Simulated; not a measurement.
**Single-point calculation of HfSi$_{2}$**

HfSi$_{2}$ (Cmcm, 6 atoms in the cell), computed with DFT, LDA, plane waves, PAW, no spin polarisation.

The structure derives from a Materials Project entry. Figures and captions count atoms from 1; the log counts them from 0 in places.

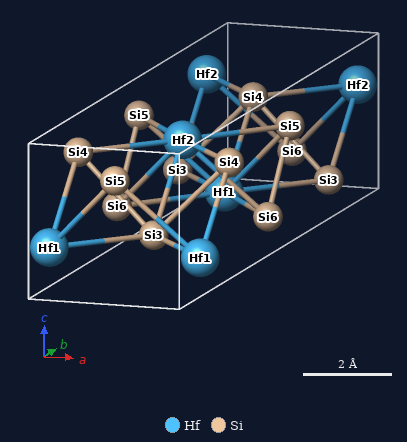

*The input geometry (ball-and-stick view of the cell 2 times as large as that of the calculation, set on its symmetry axes, seen slightly off an axis; atoms are numbered from 1 in the order of the input).*

Near neighbours in the crystal (not all of them lie inside the picture): Hf has 10 Si at 2.65 to 2.91 Å; Si has 4 Hf at 2.75 Å and 4 Si at 2.56 Å; Si has 6 Hf at 2.65 to 2.91 Å and 2 Si at 2.39 Å.

Input file
```yaml
crystal:
  lattice:
    - [1.8101770223, -7.1208537466, 0.0]
    - [1.8101770223, 7.1208537466, 0.0]
    - [0.0, 0.0, 3.6117017096]
  atoms:
    - { symbol: Hf, position: [0.8952981977, 0.1047018023, 0.25] }
    - { symbol: Hf, position: [0.1047018023, 0.8952981977, 0.75] }
    - { symbol: Si, position: [0.2501801379, 0.7498198621, 0.25] }
    - { symbol: Si, position: [0.7498198621, 0.2501801379, 0.75] }
    - { symbol: Si, position: [0.4448858157, 0.5551141843, 0.75] }
    - { symbol: Si, position: [0.5551141843, 0.4448858157, 0.25] }
basis:
  ecutwfc: 420
kpoints:
  mp_grid: { grid: [10, 10, 10], shift: [0.5, 0.5, 0.5] }
hamiltonian:
  xc: lda
scf:
  occupations: { method: tetrahedron }
output:
  forces: true
  eigenvalues: true
  stress: true
```

Machine: 4 threads of Intel Xeon (Granite Rapids), 32 GiB of memory available, shared host.

Run as:
```bash
dft run input.yaml --threads 4 --pin off --max-ram 8192MiB --backend cpu --events-out ev --progress --plain --runs-dir out
```

Log
```
Warning: output.forces, output.stress, relax.cell or npt_langevin: where a Kohn–Sham band that disperses or a degenerate level is filled in part under the method tetrahedron, the forces or the stress that this run publishes need not agree with its energy (scf.occupations.method in the input reference, under Limitations); prefer a smearing scheme for the forces or the stress
basis.fft_grid_basis auto: the FFT boxes are laid along the combinations [[1, 1, 0], [0, 1, 0], [0, 0, 1]] of the cell's own vectors, 3.620, 7.347 and 3.612 Å long. The dense box has 25×50×25 points. Along the cell's own vectors, as sized, it would have 50×50×25, 2.00 times as many. Of the 8 symmetry operations that the crystal satisfies within crystal.symmetry.tolerance (time reversal apart; of a slab, those that keep its plane) the dense box along the cell's own vectors carries 8, and the one as laid loses 4 of those. basis.fft_grid_basis: typed keeps the cell's own vectors: state it where this run's energies or levels are differenced outside the engine with another run's, or held beside a run that keeps those vectors.
Engine: dft, x86_64-unknown-linux-gnu
Pseudopotentials: kind: paw
Pseudopotential: Hf, paw, valence charge 26, recommended cutoff 420 eV (normal), Hf.paw
Pseudopotential: Si, paw, valence charge 4, recommended cutoff 420 eV (normal), Si.paw
Functional definition: SPW92
  exchange = slater_x
  correlation = pw_c
Crystal: 6 atoms, lattice volume = 93.110 Å³
Basis set: ecut = 420 eV, 1805 PW (Γ), FFT grids on a1+a2, a2, a3
Bands: 41, of which v1, the nominal top of the filled ones, is band 34 counted from 1 (33 counted from 0)
Symmetry: 8 space group operations
Space group: Cmcm (ITA 63), of the structure as read, at distance tolerance 4.5e-5 Å
k-points: 150 of 1000
Non-local potential: Hf, projectors of the file, l = 0: 3, l = 1: 2, l = 2: 2, l = 3: 3
Non-local potential: Si, projectors of the file, l = 0: 2, l = 1: 2, l = 2: 2
PAW form: soft (Blöchl's): semilocal exchange-correlation on the pseudo side does not see the compensation charge
PAW frozen core: Hf, regenerated for the run's functional, and the local potential with it (the file was generated under x = pbe(κ = 0.804, μ = 0.2195149727645171), c = pbe(β = 0.06672455060314922))
PAW frozen core: Si, regenerated for the run's functional, and the local potential with it (the file was generated under x = pbe(κ = 0.804, μ = 0.2195149727645171), c = pbe(β = 0.06672455060314922))
PAW one-centre angular grid: Hf, 590 points (default); XC on 64 Gauss nodes
PAW one-centre angular grid: Si, 110 points (default); XC on 64 Gauss nodes
Initial density: superposition of atomic densities (neutral atoms: chi_scale 0, normalization atom), corrected by the library's trained network
Initial wavefunctions: pseudopotential atomic-orbital guess
Functional: x = slater, c = lda
SCF iter   1: F=—  HF=-33392.341618 eV  |F-HF|=—  |Δ(HF+E_count)|=         —  Δρ=6.47e-3  dr2=1.00e-1  ethr=1.77e-3  ⟨swp⟩=6.5  Hψ=24197  notcnv=0
preconditioner: auto → Kerker (q_TF=auto, 2.589 Å⁻¹)  [metal: no gap  n_scr=30 (ndim 8)  ℏωp=27.7 eV  f_vac=0.000]
SCF iter   2: F=—  HF=-33392.329427 eV  |F-HF|=—  |Δ(HF+E_count)|=   1.22e-2  Δρ=3.83e-3  dr2=3.67e-2  ethr=1.47e-4  ⟨swp⟩=2.0  Hψ=8029  notcnv=0  defer=250
SCF iter   3: F=—  HF=-33392.326571 eV  |F-HF|=—  |Δ(HF+E_count)|=   2.86e-3  Δρ=1.35e-3  dr2=3.99e-3  ethr=5.40e-5  ⟨swp⟩=2.2  Hψ=10577  notcnv=0  defer=259
SCF iter   4: F=—  HF=-33392.323426 eV  |F-HF|=—  |Δ(HF+E_count)|=   3.14e-3  Δρ=5.19e-4  dr2=6.03e-4  ethr=5.87e-6  ⟨swp⟩=2.9  Hψ=12235  notcnv=0  defer=259
SCF iter   5: F=—  HF=-33392.323328 eV  |F-HF|=—  |Δ(HF+E_count)|=   9.78e-5  Δρ=1.11e-4  dr2=3.07e-5  ethr=8.87e-7  ⟨swp⟩=2.7  Hψ=8494  notcnv=0  defer=259
SCF iter   6: F=—  HF=-33392.323330 eV  |F-HF|=—  |Δ(HF+E_count)|=   1.59e-6  Δρ=4.58e-5  dr2=3.43e-6  ethr=4.51e-8  ⟨swp⟩=2.7  Hψ=12086  notcnv=0  defer=259
SCF iter   7: F=—  HF=-33392.323332 eV  |F-HF|=—  |Δ(HF+E_count)|=   1.85e-6  Δρ=1.18e-5  dr2=2.26e-7  ethr=5.04e-9  ⟨swp⟩=2.7  Hψ=11985  notcnv=0  defer=259
SCF iter   8: F=-33392.323333 eV  HF=-33392.323333 eV  |F-HF|=1.20e-8  |Δ(HF+E_count)|=   1.27e-6  Δρ=2.79e-6  dr2=5.68e-9  ethr=1.47e-10  ⟨swp⟩=7.2  Hψ=24388  notcnv=0
SCF 1 converged in 8 iterations: F = -33392.323333 eV  dr2 = 5.68e-9
  greatest PAW one-centre occupation: 0.998 electrons in one spin orbital (limit 2), on the Hf atom at site 1 (counted from 0), in its partial waves of l = 3
```

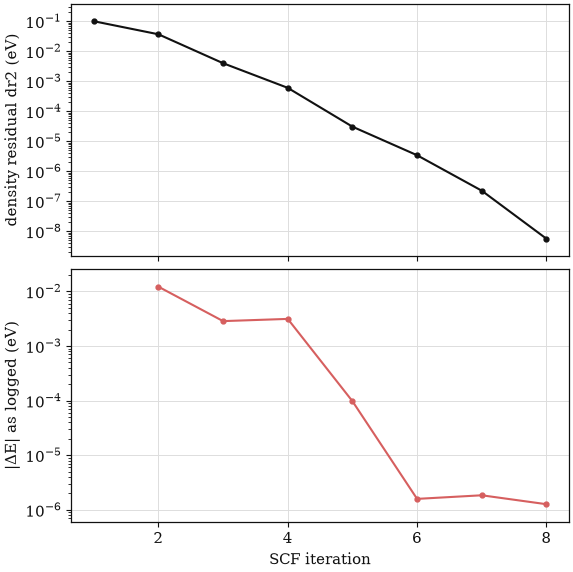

*Convergence of the self-consistent field: density residual dr2 and size of the energy change against the SCF iteration.*

The residual falls at every step.

```
SCF converged after 8 iterations
Stability not checked: this state was not tested for a lower state beside it, because cold or Methfessel-Paxton smearing, or corrected tetrahedra, fill the levels in a way that the test cannot read (fill_not_monotonic; see scf.lower_state_search)
Free energy (F): -33392.323333 eV
Harris-Foulkes:  -33392.323333 eV  (|F-HF|=1.20e-8)
Internal energy: -33392.323335 eV  (E = F + TS)
E sigma→0 (E₀):  -33392.323333 eV
Entropy (-TS):   0.000001 eV (0.000 meV/atom)
Fermi energy:    16.213119 eV
--- Per-component energies (eV) ---
  E_band       = 30.806282
  E_kinetic    = 1027.308762
  E_local      = -12934.944200  (includes V_loc(G=0)·N_el)
  E_nonlocal   = -2358.141661
  E_hartree    = 6105.867160
  E_xc         = -822.883304
  E_vxc        = -733.088833  (∫ρ·V_xc dr)
  E_paw        = -15316.072567  (= ΣΔE_a)
  E_vpaw       = 2817.931852  (= ΣTr[D̂ρ^β])
  E_aug_tail   = 0.000020  (compensation charges beyond the density's cutoff)
  E_ewald      = -9098.709352
  E_core_change = 5.251808  (= ΣΔE_core)
  E_smearing   = 0.000001  (= −TS)
  E_closure    = 0.000000  (closes the sum)
  Σ components = -33392.323333   (vs F -33392.323333, Δ=0.00e0)
--- Forces (eV/Å), atoms counted from 1 ---
  atom   1  Hf     0.00000000    -0.02689291     0.00000000
  atom   2  Hf     0.00000000     0.02689291     0.00000000
  atom   3  Si     0.00000000     0.00776998     0.00000000
  atom   4  Si     0.00000000    -0.00776998     0.00000000
  atom   5  Si     0.00000000     0.01758828     0.00000000
  atom   6  Si     0.00000000    -0.01758828     0.00000000
  max |Σ_I F_I| component: 0.00e0 eV/Å
--- Stress (GPa, compression-positive) ---
       -0.065462       0.000000       0.000000
        0.000000      -0.172268       0.000000
        0.000000       0.000000       0.106869
  P = ⅓ Tr σ = -0.0436 GPa (-0.436 kbar)
--- Band table (eV; the first three rows and the last of 150) ---
  k-point 0: bands = ["-45.6471", "-45.6411", "-14.5213", "-14.4256", "-14.4033", "-14.3778", "-14.3626", "-14.3326", "3.3015", "4.2833", "4.2928", "4.2949", "4.2987", "4.2995", "4.3010", "4.3050", "4.3070", "4.3079", "4.3117", "4.3141", "4.3147", "4.3217", "4.3279", "5.4113", "7.5844", "11.5824", "12.5350", "12.6224", "12.8391", "13.2771", "13.8199", "13.9600", "13.9979", "16.6598", "16.9394", "17.2177", "17.6954", "17.9437", "18.2320", "18.5788", "19.2132"]
  k-point 1: bands = ["-45.6462", "-45.6407", "-14.5136", "-14.4218", "-14.4099", "-14.4016", "-14.3603", "-14.3592", "3.5519", "4.2862", "4.2918", "4.2959", "4.2991", "4.3003", "4.3020", "4.3024", "4.3091", "4.3097", "4.3098", "4.3143", "4.3174", "4.3206", "4.3252", "5.5877", "7.8572", "10.8284", "11.4375", "12.4360", "12.8009", "13.3513", "13.8327", "14.0480", "14.7530", "16.2040", "16.2467", "17.1681", "17.7430", "18.6189", "18.6663", "19.1066", "19.4299"]
  k-point 2: bands = ["-45.6445", "-45.6401", "-14.5038", "-14.4535", "-14.4154", "-14.3992", "-14.3976", "-14.3662", "4.0243", "4.2891", "4.2941", "4.2962", "4.2992", "4.3012", "4.3015", "4.3031", "4.3079", "4.3132", "4.3144", "4.3148", "4.3189", "4.3197", "4.3344", "5.9393", "8.3220", "9.5514", "10.2434", "12.6310", "13.0009", "13.1106", "13.7880", "14.0635", "15.1398", "15.6789", "16.0337", "16.9875", "18.1884", "18.5177", "18.5908", "18.9254", "19.4162"]
  k-point 149: bands = ["-45.6413", "-45.6404", "-14.5268", "-14.5260", "-14.4075", "-14.3934", "-14.3877", "-14.3841", "4.2766", "4.2813", "4.2929", "4.2936", "4.3010", "4.3021", "4.3028", "4.3052", "4.3152", "4.3160", "4.3169", "4.3197", "4.3222", "4.3226", "6.0180", "6.2703", "7.1376", "7.3682", "11.4814", "12.1620", "12.7681", "13.1791", "13.6705", "13.8720", "14.7679", "15.5824", "15.8765", "16.7073", "18.5743", "18.6794", "19.0219", "19.2061", "19.5293"]
```

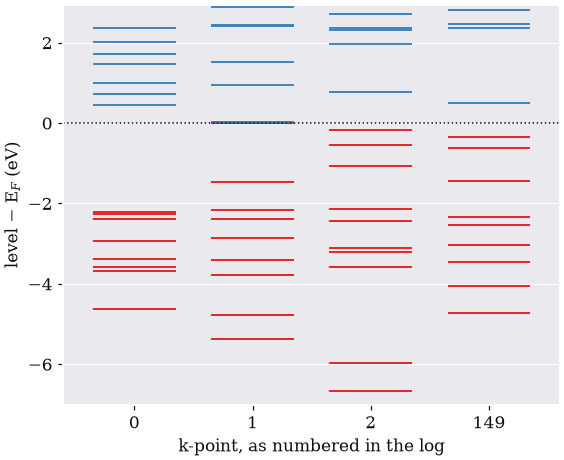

*Kohn–Sham levels near the Fermi level (dotted) at the few k-points that the log prints; levels within 0.02 eV of each other stand side by side.*

The system is metallic on the full mesh.

Key numbers

```json
{"quantity": "outcome", "value": "converged"}
{"quantity": "space group (tolerance 0.01 Å)", "value": "Cmcm (63)"}
{"quantity": "electrons treated", "value": "68"}
{"quantity": "free energy", "value": "−33392.3233 eV"}
{"quantity": "Fermi energy", "value": "16.213 eV"}
{"quantity": "gap on the k-point mesh", "value": "none (metallic)"}
{"quantity": "pressure", "value": "−0.04 GPa"}
{"quantity": "largest force (length of the vector)", "value": "0.027 eV/Å"}
{"quantity": "wall time", "value": "6 s (CPU time 22 s)"}
{"quantity": "peak memory", "value": "0.71 GiB"}
```

Settings chosen away from the usual ones: scf.occupations.width removed; scf.occupations.method set to tetrahedron (from gaussian); kpoints.mp_grid.shift set to [0.5, 0.5, 0.5]. Warnings of the run: forces and stress from tetrahedron occupations may miss the slope of the energy. Spin–orbit coupling is left out, which matters for Hf.
